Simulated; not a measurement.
## NiO$_{2}$: geometry relaxation (part 1 of 3)

The run: geometry relaxation of NiO$_{2}$ (C2/m, 3 atoms in the cell). Method and program: DFT PBE, scalar-relativistic, plane waves, PAW, no spin polarisation.

The structure derives from an entry of the Crystallography Open Database. Figures and captions count atoms from 1; the log counts them from 0 in places.

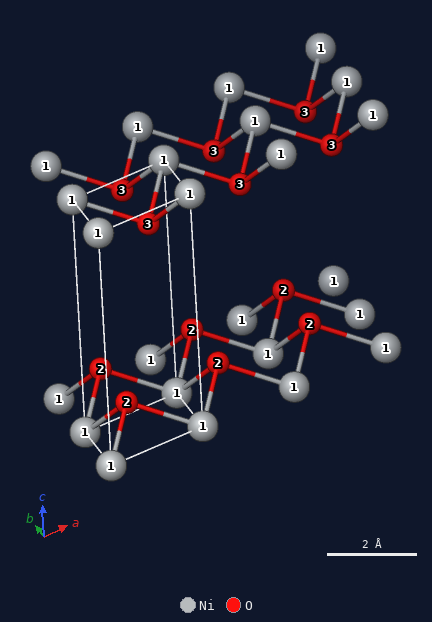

Fig. 1: The starting structure (ball-and-stick view of the reduced cell, repeated 3 × 2 × 1, seen slightly off an axis; atoms are numbered from 1 in the order of the input). An atom can appear more than once, as a periodic image. Near neighbours in the periodic cell (some may lie outside the picture): Ni has 6 O at 1.88 Å; O has 3 Ni at 1.88 Å.

### Key numbers

- outcome: converged
- space group (tolerance 0.01 Å): C2/m (12)
- electrons treated: 30
- free energy: −6971.7661 eV
- Fermi energy: 5.535 eV
- gap on the k-point mesh: 1.15 eV
- pressure: 0.01 GPa
- final volume: 36.70 Å³
- largest force (length of the vector) at the end: 0.001 eV/Å
- final cell: a = 2.821 Å, b = 2.821 Å, c = 5.564 Å, α = 104.58°, β = 104.58°, γ = 60.00°
- hardware: 4 threads of Arm Neoverse V1, 24 GiB of memory available, shared host
- wall time: 61 s (CPU time 3.9 min)
- peak memory: 0.46 GiB

### Input
```yaml
crystal:
  lattice:
    - [2.4446040282, -1.4114454966, -7.32512e-05]
    - [2.4446040282, 1.4114454966, -7.32512e-05]
    - [-1.6120082171, 0.0, 5.0072839124]
  atoms:
    - { symbol: Ni, position: [0.0, 0.0, 0.0] }
    - { symbol: O, position: [0.7286015083, 0.7286015083, 0.1878182654] }
    - { symbol: O, position: [0.2713984917, 0.2713984917, 0.8121817346] }
basis:
  ecutwfc: 420
kpoints:
  mp_grid: { grid: [12, 12, 6] }
hamiltonian:
  xc: pbe
scf:
  occupations: { method: gaussian, width: 0.02 }
output:
  forces: true
  stress: true
  eigenvalues: true
  write_density: true
  write_potential: true
  elf: true
  volumetric_format: npy
relax:
  adjacent_minimum: "off"
  f_tol: 0.005
  max_steps: 80
  cell: { stress_tol: 0.05 }
```

Command:
```bash
dft run input.yaml --threads 4 --pin off --max-ram 10240MiB --backend cpu --events-out ev --progress --plain --runs-dir out
```

### What the program printed
```
Engine: dft, aarch64-unknown-linux-gnu
Pseudopotentials: kind: paw
Pseudopotential: Ni, paw, valence charge 18, recommended cutoff 420 eV (normal), Ni.paw
Pseudopotential: O, paw, valence charge 6, recommended cutoff 420 eV (normal), O.paw
Functional definition: PBE
  parameter kappa = 0.804
  parameter beta = 0.06672455060314922
  exchange = pbe_x(kappa = kappa, mu = beta*pi^2/3)
  correlation = pbe_c(beta = beta)
Crystal: 3 atoms, lattice volume = 34.554 Å³
Basis set: ecut = 420 eV, 683 PW (Γ), exchange–correlation on 40×40×72 points (8 copies of the dense FFT grid, shifted against one another)
Bands: 19, of which v1, the nominal top of the filled ones, is band 15 counted from 1 (14 counted from 0)
Symmetry: 4 space group operations
Space group: C2/m (ITA 12), of the structure as read, at distance tolerance 3.3e-5 Å
k-points: 242 of 864
Non-local potential: Ni, projectors of the file, l = 0: 3, l = 1: 2, l = 2: 3, l = 3: 1
Non-local potential: O, projectors of the file, l = 0: 2, l = 1: 2, l = 2: 1
PAW form: soft (Blöchl's): semilocal exchange-correlation on the pseudo side does not see the compensation charge
PAW one-centre angular grid: Ni, 590 points (default); XC on 64 Gauss nodes
PAW one-centre angular grid: O, 110 points (default); XC on 64 Gauss nodes
Initial density: superposition of atomic densities (neutral atoms: chi_scale 0, normalization atom), corrected by the library's trained network
Initial wavefunctions: pseudopotential atomic-orbital guess
Functional: x = pbe(κ = 0.804, μ = 0.2195149727645171), c = pbe(β = 0.06672455060314922)
SCF iter   1: F=—  HF=-6971.767734 eV  |F-HF|=—  |Δ(HF+E_count)|=         —  Δρ=1.08e-2  dr2=2.51e-2  ethr=1.77e-3  ⟨swp⟩=6.1  Hψ=21115  notcnv=0
preconditioner: auto → none  [insulator: Δε(μ)=1.120 eV  Ē_g=12.477 eV  σ=0.020 eV  W_gap=1.00  n_scr=10 (ndim 8)  ℏωp=29.6 eV  f_vac=0.263  D(μ)=0.00/eV (n_scr^D=0)  ε∞_Penn≈6.6]
SCF iter   2: F=—  HF=-6971.789182 eV  |F-HF|=—  |Δ(HF+E_count)|=   2.14e-2  Δρ=3.04e-2  dr2=2.45e-1  ethr=8.38e-5  ⟨swp⟩=3.3  Hψ=10603  notcnv=0
SCF iter   3: F=—  HF=-6971.764851 eV  |F-HF|=—  |Δ(HF+E_count)|=   2.43e-2  Δρ=7.09e-3  dr2=1.16e-2  ethr=8.38e-5  ⟨swp⟩=3.6  Hψ=9958  notcnv=0
SCF iter   4: F=—  HF=-6971.763776 eV  |F-HF|=—  |Δ(HF+E_count)|=   1.08e-3  Δρ=1.32e-3  dr2=2.28e-4  ethr=3.86e-5  ⟨swp⟩=2.0  Hψ=7002  notcnv=0
SCF iter   5: F=—  HF=-6971.763805 eV  |F-HF|=—  |Δ(HF+E_count)|=   2.92e-5  Δρ=1.59e-4  dr2=2.74e-6  ethr=7.59e-7  ⟨swp⟩=2.2  Hψ=5910  notcnv=0
SCF iter   6: F=—  HF=-6971.763805 eV  |F-HF|=—  |Δ(HF+E_count)|=   2.90e-7  Δρ=2.95e-5  dr2=1.70e-7  ethr=9.13e-9  ⟨swp⟩=2.3  Hψ=8461  notcnv=0
SCF iter   7: F=-6971.763805 eV  HF=-6971.763805 eV  |F-HF|=6.87e-9  |Δ(HF+E_count)|=   3.84e-8  Δρ=6.72e-6  dr2=4.51e-9  ethr=3.33e-10  ⟨swp⟩=9.8  Hψ=33237  notcnv=0
SCF 1 converged in 7 iterations: F = -6971.763805 eV  dr2 = 4.51e-9
  greatest PAW one-centre occupation: 1.000 electrons in one spin orbital (limit 2), on the Ni atom at site 0 (counted from 0), in its partial waves of l = 0
relax step   1: F+E_penalty+E_count = -6971.76380535 eV  Δ(F+E_penalty+E_count) = +0.000e0 eV  max|allowed force component| = 4.494e-3 eV/Å  Δτ_max = 0.0000 Å  P = +0.107 GPa  Ω = 34.554 Å³  (7 SCF iters, dr2 threshold 1.00e-7 eV, accepted)
Crystal: 3 atoms, lattice volume = 34.788 Å³
Basis set: ecut = 420 eV, 689 PW (Γ), exchange–correlation on 40×40×72 points (8 copies of the dense FFT grid, shifted against one another)
Initial density: handed on by an earlier stage of this run
Initial wavefunctions: those handed on with the density
iter 1 solved again at ethr=4.89e-6 eV; its pass at ethr=3.10e-3 eV (dr2=1.47e-3 eV) is discarded
SCF iter   1: F=—  HF=-6971.763136 eV  |F-HF|=—  |Δ(HF+E_count)|=         —  Δρ=2.43e-3  dr2=1.65e-3  ethr=4.89e-6  ⟨swp⟩=2.0  Hψ=25161  notcnv=0
preconditioner: auto → none  [insulator: Δε(μ)=1.091 eV  Ē_g=12.483 eV  σ=0.020 eV  W_gap=1.00  n_scr=10 (ndim 8)  ℏωp=29.5 eV  f_vac=0.268  D(μ)=0.00/eV (n_scr^D=0)  ε∞_Penn≈6.6]
SCF iter   2: F=—  HF=-6971.765022 eV  |F-HF|=—  |Δ(HF+E_count)|=   1.89e-3  Δρ=8.66e-3  dr2=1.95e-2  ethr=4.89e-6  ⟨swp⟩=2.0  Hψ=8731  notcnv=0  recentre
SCF iter   3: F=—  HF=-6971.762991 eV  |F-HF|=—  |Δ(HF+E_count)|=   2.03e-3  Δρ=1.06e-3  dr2=1.97e-4  ethr=4.89e-6  ⟨swp⟩=3.0  Hψ=9220  notcnv=0
SCF iter   4: F=—  HF=-6971.763009 eV  |F-HF|=—  |Δ(HF+E_count)|=   1.81e-5  Δρ=2.20e-4  dr2=3.91e-6  ethr=6.57e-7  ⟨swp⟩=2.0  Hψ=6366  notcnv=0
SCF iter   5: F=-6971.763011 eV  HF=-6971.763011 eV  |F-HF|=7.77e-8  |Δ(HF+E_count)|=   2.01e-6  Δρ=2.49e-5  dr2=1.34e-7  ethr=1.00e-9  ⟨swp⟩=8.5  Hψ=35998  notcnv=0
SCF 2 converged in 5 iterations: F = -6971.763011 eV  dr2 = 1.34e-7
[... from here on the iterations of each SCF are left out, up to the last one ...]
relax step   2: F+E_penalty+E_count = -6971.76301112 eV  Δ(F+E_penalty+E_count) = +7.942e-4 eV  max|allowed force component| = 3.664e-3 eV/Å  Δτ_max = 0.0063 Å  P = +0.037 GPa  Ω = 34.788 Å³  energy of the carried Pulay correction = -1.203e-3 eV  (5 SCF iters, dr2 threshold 3.00e-7 eV, accepted)
Crystal: 3 atoms, lattice volume = 35.035 Å³
preconditioner: auto → none  [insulator: Δε(μ)=1.100 eV  Ē_g=12.473 eV  σ=0.020 eV  W_gap=1.00  n_scr=10 (ndim 8)  ℏωp=29.4 eV  f_vac=0.273  D(μ)=0.00/eV (n_scr^D=0)  ε∞_Penn≈6.6]
SCF 3 converged in 6 iterations: F = -6971.761904 eV  dr2 = 9.56e-9
relax step   3: F+E_penalty+E_count = -6971.76190419 eV  Δ(F+E_penalty+E_count) = +1.107e-3 eV  max|allowed force component| = 1.451e-3 eV/Å  Δτ_max = 0.0066 Å  P = -0.014 GPa  Ω = 35.035 Å³  energy of the carried Pulay correction = -2.466e-3 eV  (6 SCF iters, dr2 threshold 1.14e-7 eV, accepted)
Initial wavefunctions: pseudopotential atomic-orbital guess (no wavefunctions were taken with the density)
preconditioner: auto → none  [insulator: Δε(μ)=1.100 eV  Ē_g=12.471 eV  σ=0.020 eV  W_gap=1.00  n_scr=10 (ndim 8)  ℏωp=29.4 eV  f_vac=0.272  D(μ)=0.00/eV (n_scr^D=0)  ε∞_Penn≈6.6]
SCF 4 converged in 7 iterations: F = -6971.764775 eV  dr2 = 1.95e-11
relax step   4: F+E_penalty+E_count = -6971.76477490 eV  Δ(F+E_penalty+E_count) = -2.871e-3 eV  max|allowed force component| = 1.363e-3 eV/Å  Δτ_max = 0.0000 Å  P = +0.122 GPa  Ω = 35.035 Å³  stress off target by 2.66e-1 GPa  SCF on the basis re-selected at this cell (its energy is not comparable with the rows above)  (7 SCF iters)
basis re-selected at this cell: Δ(F+E_penalty+E_count) = -2.871e-3 eV, ΔP = +0.137 GPa vs the last step (what re-selecting the basis moved, of the pressure what is left beyond the Pulay correction that the steps carried, after the strain that the cell walked since its last selection, with what the two solves' SCF thresholds leave and, on support functions, any second-order correction that the steps lacked; it is no measure of the basis error at this ecutwfc). This SCF's stress stands 2.66e-1 GPa from its target on what of the cell is left free (relax.cell.stress_tol is 5.00e-2 GPa) and its largest allowed force component is 1.36e-3 eV/Å (relax.f_tol is 5.00e-3 eV/Å): not within both, so this SCF does not close the relaxation
Crystal: 3 atoms, lattice volume = 35.312 Å³
preconditioner: auto → none  [insulator: Δε(μ)=1.110 eV  Ē_g=12.461 eV  σ=0.020 eV  W_gap=1.00  n_scr=10 (ndim 8)  ℏωp=29.3 eV  f_vac=0.278  D(μ)=0.00/eV (n_scr^D=0)  ε∞_Penn≈6.5]
SCF 5 converged in 6 iterations: F = -6971.763652 eV  dr2 = 9.26e-9
relax step   5: F+E_penalty+E_count = -6971.76365202 eV  Δ(F+E_penalty+E_count) = +1.123e-3 eV  max|allowed force component| = 3.254e-3 eV/Å  Δτ_max = 0.0074 Å  P = +0.051 GPa  Ω = 35.312 Å³  energy of the carried Pulay correction = -1.414e-3 eV  (6 SCF iters, dr2 threshold 1.77e-7 eV, accepted)
Crystal: 3 atoms, lattice volume = 35.410 Å³
preconditioner: auto → none  [insulator: Δε(μ)=1.107 eV  Ē_g=12.439 eV  σ=0.020 eV  W_gap=1.00  n_scr=10 (ndim 8)  ℏωp=29.3 eV  f_vac=0.278  D(μ)=0.00/eV (n_scr^D=0)  ε∞_Penn≈6.5]
SCF 6 converged in 6 iterations: F = -6971.762882 eV  dr2 = 2.16e-8
relax step   6: F+E_penalty+E_count = -6971.76288203 eV  Δ(F+E_penalty+E_count) = +7.700e-4 eV  max|allowed force component| = 7.386e-2 eV/Å  Δτ_max = 0.0018 Å  P = -0.516 GPa  Ω = 35.410 Å³  energy of the carried Pulay correction = -1.904e-3 eV  (6 SCF iters, dr2 threshold 2.59e-8 eV, rejected (line search))
Crystal: 3 atoms, lattice volume = 35.355 Å³
preconditioner: auto → none  [insulator: Δε(μ)=1.114 eV  Ē_g=12.462 eV  σ=0.020 eV  W_gap=1.00  n_scr=10 (ndim 8)  ℏωp=29.3 eV  f_vac=0.278  D(μ)=0.00/eV (n_scr^D=0)  ε∞_Penn≈6.5]
SCF 7 converged in 7 iterations: F = -6971.763451 eV  dr2 = 2.58e-11
relax step   7: F+E_penalty+E_count = -6971.76345105 eV  Δ(F+E_penalty+E_count) = +2.010e-4 eV  max|allowed force component| = 1.693e-3 eV/Å  Δτ_max = 0.0010 Å  P = +0.029 GPa  Ω = 35.355 Å³  energy of the carried Pulay correction = -1.632e-3 eV  (7 SCF iters, accepted)
Crystal: 3 atoms, lattice volume = 35.425 Å³
preconditioner: auto → none  [insulator: Δε(μ)=1.113 eV  Ē_g=12.458 eV  σ=0.020 eV  W_gap=1.00  n_scr=10 (ndim 8)  ℏωp=29.3 eV  f_vac=0.280  D(μ)=0.00/eV (n_scr^D=0)  ε∞_Penn≈6.5]
SCF 8 converged in 6 iterations: F = -6971.763110 eV  dr2 = 7.90e-10
relax step   8: F+E_penalty+E_count = -6971.76310992 eV  Δ(F+E_penalty+E_count) = +3.411e-4 eV  max|allowed force component| = 1.894e-4 eV/Å  Δτ_max = 0.0017 Å  P = +0.001 GPa  Ω = 35.425 Å³  energy of the carried Pulay correction = -1.983e-3 eV  (6 SCF iters, dr2 threshold 9.06e-9 eV, accepted)
Basis set: ecut = 420 eV, 689 PW (Γ), exchange–correlation on 40×40×80 points (8 copies of the dense FFT grid, shifted against one another)
preconditioner: auto → none  [insulator: Δε(μ)=1.113 eV  Ē_g=12.455 eV  σ=0.020 eV  W_gap=1.00  n_scr=10 (ndim 8)  ℏωp=29.3 eV  f_vac=0.280  D(μ)=0.00/eV (n_scr^D=0)  ε∞_Penn≈6.5]
SCF 9 converged in 7 iterations: F = -6971.765304 eV  dr2 = 2.44e-11
relax step   9: F+E_penalty+E_count = -6971.76530439 eV  Δ(F+E_penalty+E_count) = -2.194e-3 eV  max|allowed force component| = 3.213e-4 eV/Å  Δτ_max = 0.0000 Å  P = +0.105 GPa  Ω = 35.425 Å³  stress off target by 1.92e-1 GPa  SCF on the basis re-selected at this cell (its energy is not comparable with the rows above)  (7 SCF iters)
basis re-selected at this cell: Δ(F+E_penalty+E_count) = -2.194e-3 eV, ΔP = +0.104 GPa vs the last step (what re-selecting the basis moved, of the pressure what is left beyond the Pulay correction that the steps carried, after the strain that the cell walked since its last selection, with what the two solves' SCF thresholds leave and, on support functions, any second-order correction that the steps lacked; it is no measure of the basis error at this ecutwfc). The dense FFT grid was sized anew with the basis: this SCF ran on 20×20×40 points, the steps before it on 20×20×36, so part of this shift can come from that change (see relax.cell in the input reference). This SCF's stress stands 1.92e-1 GPa from its target on what of the cell is left free (relax.cell.stress_tol is 5.00e-2 GPa) and its largest allowed force component is 3.21e-4 eV/Å (relax.f_tol is 5.00e-3 eV/Å): not within both, so this SCF does not close the relaxation
Crystal: 3 atoms, lattice volume = 35.706 Å³
Basis set: ecut = 420 eV, 695 PW (Γ), exchange–correlation on 40×40×80 points (8 copies of the dense FFT grid, shifted against one another)
preconditioner: auto → none  [insulator: Δε(μ)=1.122 eV  Ē_g=12.442 eV  σ=0.020 eV  W_gap=1.00  n_scr=10 (ndim 8)  ℏωp=29.1 eV  f_vac=0.285  D(μ)=0.00/eV (n_scr^D=0)  ε∞_Penn≈6.5]
SCF 10 converged in 6 iterations: F = -6971.764073 eV  dr2 = 8.82e-9
relax step  10: F+E_penalty+E_count = -6971.76407349 eV  Δ(F+E_penalty+E_count) = +1.231e-3 eV  max|allowed force component| = 1.269e-3 eV/Å  Δτ_max = 0.0072 Å  P = +0.054 GPa  Ω = 35.706 Å³  energy of the carried Pulay correction = -1.449e-3 eV  (6 SCF iters, dr2 threshold 9.20e-8 eV, accepted)
Crystal: 3 atoms, lattice volume = 35.833 Å³
preconditioner: auto → none  [insulator: Δε(μ)=1.125 eV  Ē_g=12.437 eV  σ=0.020 eV  W_gap=1.00  n_scr=10 (ndim 8)  ℏωp=29.1 eV  f_vac=0.287  D(μ)=0.00/eV (n_scr^D=0)  ε∞_Penn≈6.5]
SCF 11 converged in 6 iterations: F = -6971.763428 eV  dr2 = 1.29e-9
relax step  11: F+E_penalty+E_count = -6971.76342817 eV  Δ(F+E_penalty+E_count) = +6.453e-4 eV  max|allowed force component| = 4.742e-4 eV/Å  Δτ_max = 0.0031 Å  P = +0.002 GPa  Ω = 35.833 Å³  energy of the carried Pulay correction = -2.116e-3 eV  (6 SCF iters, dr2 threshold 1.14e-8 eV, accepted)
preconditioner: auto → none  [insulator: Δε(μ)=1.124 eV  Ē_g=12.434 eV  σ=0.020 eV  W_gap=1.00  n_scr=10 (ndim 8)  ℏωp=29.1 eV  f_vac=0.287  D(μ)=0.00/eV (n_scr^D=0)  ε∞_Penn≈6.5]
SCF 12 converged in 7 iterations: F = -6971.765711 eV  dr2 = 1.86e-11
```
